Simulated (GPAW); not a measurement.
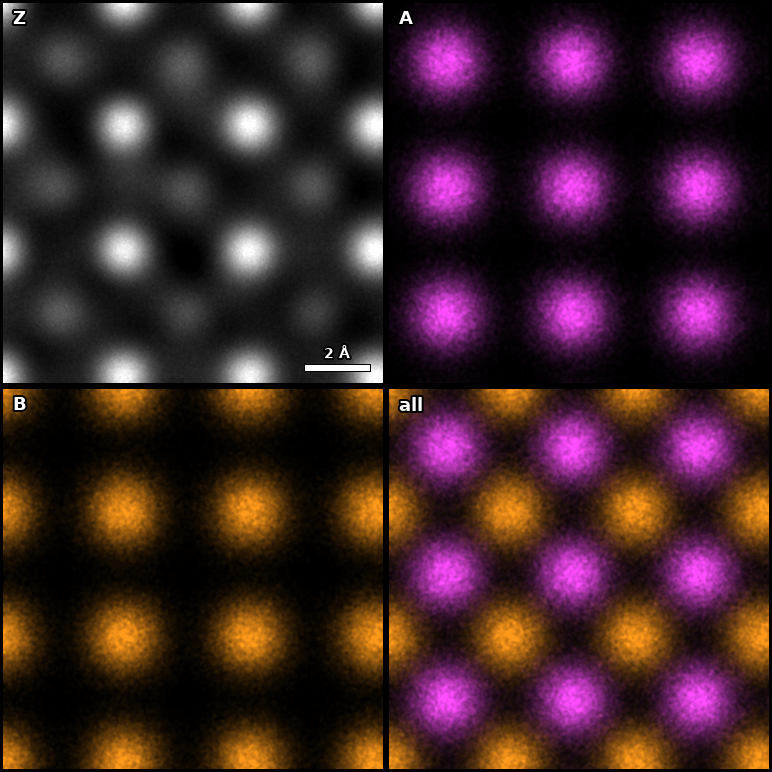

TlBr (Pm-3m, No. 221) along [001]. Panel Z: Simulated incoherent Z contrast: every atom adds Z^1.7 spread by a probe of 1.30 Å full width; channelling and multiple scattering are left out. The probe carries 15 % of its weight in a tail 2.5 times as wide. Shot noise and the speckle of an amorphous layer were added. The other panels are simulated element maps (the number of atoms of one element along the beam, blurred by 1.7 Å, with counting noise; each on its own scale, no channelling); the last overlays them. Atomic positions: an entry of the Crystallography Open Database, as set up for an electronic-structure calculation.

```
Tl Br
1.0
     3.98000    0.00000    0.00000
     0.00000    3.98000    0.00000
     0.00000    0.00000    3.98000
Tl Br
1 1
Direct
  0.00000 0.00000 0.00000
  0.50000 0.50000 0.50000
```

Which element does each lettered map show?

Answer. A: Br, B: Tl. The projected cell (3.98 × 3.98 Å, 90°) holds 2 columns: 1 of Tl and 1 of Br. No column is shared by two of the mapped elements.

The PBE single point behind this (2 atoms in its input) needed 14 s on one thread of Arm Neoverse V1. The host was shared with other jobs.
